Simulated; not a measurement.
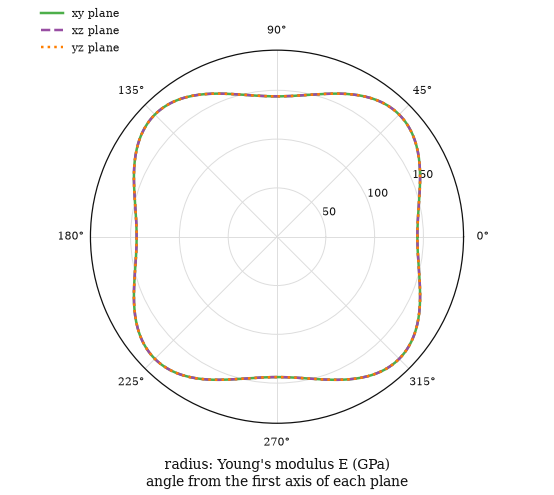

The figure shows the Young's modulus as a function of direction in the xy, xz and yz planes.

Calculation: elastic stress-strain coefficients at zero temperature from small strains of the given cell, Voigt order xx yy zz yz xz xy, Cartesian axes of the cell vectors; plane waves with PAW datasets, Γ-centred k mesh. Level: PBE, no spin polarisation.

For which of these solids was it computed?
A. WSe₂, P6_3/mmc (No. 194), 24.3 Å³/atom, ions relaxed
B. Ta, Im-3m (No. 229), 18.3 Å³/atom, ions relaxed
C. Al, Fm-3m (No. 225), 16.5 Å³/atom, ions relaxed

B, Ta: E along x, y, z: 144, 144, 144 GPa. The others give: Al, E along x, y, z: 54.7, 54.7, 54.7 GPa; WSe₂, E along x, y, z: 151, 151, 1.7 GPa.

For Al, limits of the calculation: metal sensitive to the k mesh.

For Ta, limits of the calculation: metal sensitive to the k mesh.

For WSe₂, limits of the calculation: weakly bound, no dispersion correction.

Time and hardware: 3 timed runs behind this (PBE elastic-constant) took 22 s to 5.8 min of wall time each, on 1 to 2 threads of Arm Neoverse V2 or Intel Xeon 6975P-C (Granite Rapids). The hosts were shared with other jobs. The program was a development build.
